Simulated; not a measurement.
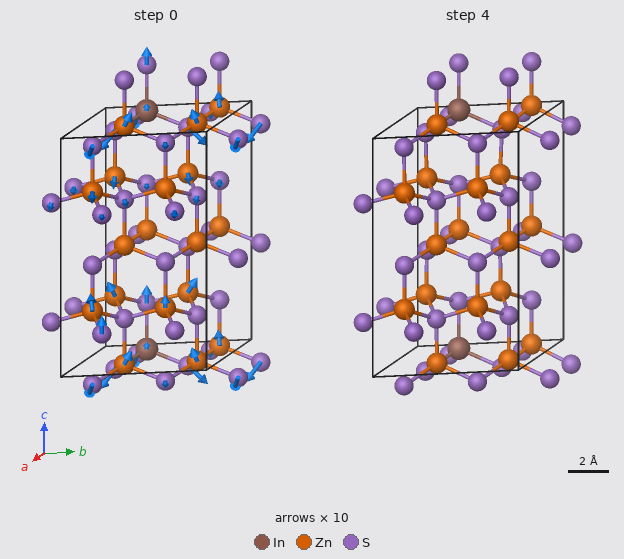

The structure of a defect cell of composition Zn15InS16 (cell charge +1) before (left) and after (right) a relaxation, at one scale. The blue arrows give the displacements, magnified 10 times.

Style: ball-and-stick. Shown: the cell of the calculation, slightly off an axis.

Method: DFT, PBE, plane-wave PAW, default files, scalar-relativistic. Settings: plane-wave cutoff 420 eV; k-point mesh 3 × 3 × 2; occupations fermi dirac; smearing width 0.01 eV; no spin polarisation; atoms relaxed in a fixed cell; force threshold 0.03 eV/Å; at most 40 steps.

What changed between the two?

Answer. After 4 geometry steps the energy has fallen by 0.726 eV per cell of the calculation. Largest force component: 1.8 eV/Å at the start, 0.024 eV/Å at the end. The largest moves, 0.14 Å, are those of S atoms. Largest moves by element: S 0.14 Å, Zn 0.10 Å, In 0.04 Å. The cell doesn't change. Some distances before and after: In–S 2.314 → 2.458 Å, S–Zn 2.400 → 2.303 Å, S–Zn 2.400 → 2.333 Å, In–S 2.400 → 2.457 Å. Bond angles that change, for instance: S–Zn–S 110.9° → 101.3°, In–S–Zn 110.9° → 105.1°, Zn–S–Zn 108.0° → 113.2°. The run took 14 min on 1 thread of Arm Neoverse N1 (shared host), peak memory 1.4 GiB.

Limits of the set-up: the periodic images lie only 7.6 Å apart, so the values are limited by the cell's size; the cell is charged, on a uniform background, and energies carry no finite-size correction.
